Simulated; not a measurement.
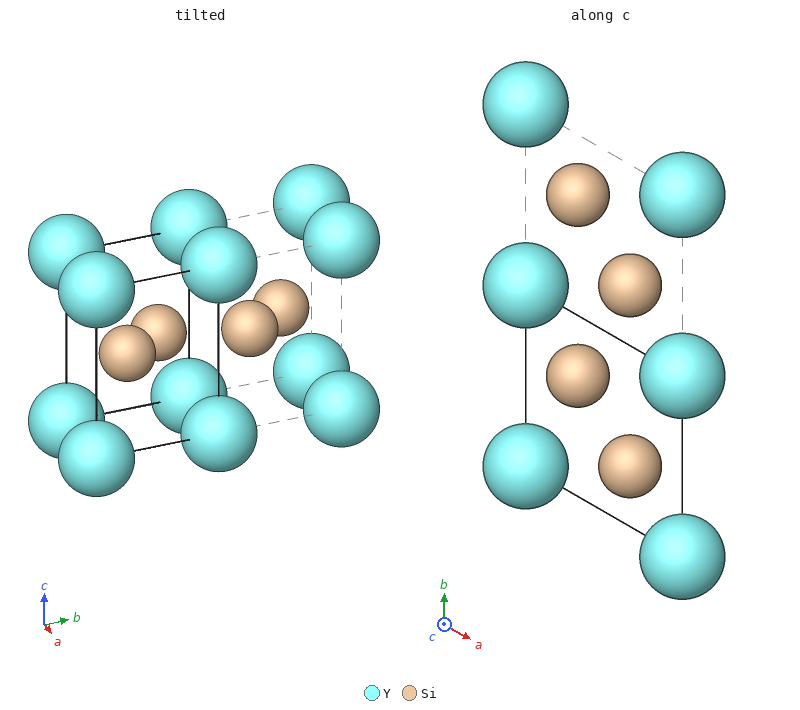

View slightly off an axis and along the c axis, drawn as a spheres-only model. A 1×2×1 array of cells is drawn; the conventional unit cell has the solid edges. Cell: a = 3.850 Å, b = 3.850 Å, c = 4.140 Å, α = 90.00°, β = 90.00°, γ = 120.00°.

In words:

The solid is YSi$_{2}$. Space group: P6/mmm (No. 191). Lattice: primitive hexagonal. In terms of structure types, this is AlB₂ type. There are 3 atoms in the cell: 1 Y, 2 Si. The neighbours of Y are twelve Si at about 3.0 Å. The Si atoms are each bonded to six Y and three Si (about 3.0 Å to Y, 2.2 Å to Si).

Source of the structure: a structure as deposited in the Crystallography Open Database. Earlier steps of the study may have refined or changed the cell and positions. A calculation with the program used it as input.

At this level of theory the cell isn't at rest (compressed, at 11 GPa), so its distances can differ from those at equilibrium, the more so the softer the solid.

Time and hardware: the r2SCAN single point behind this (3 atoms in its input) needed 1.2 s of wall time on 8 threads of Intel Xeon at 2.7 GHz, with a peak memory of 0.5 GiB. The host was shared, and the program was a development build.
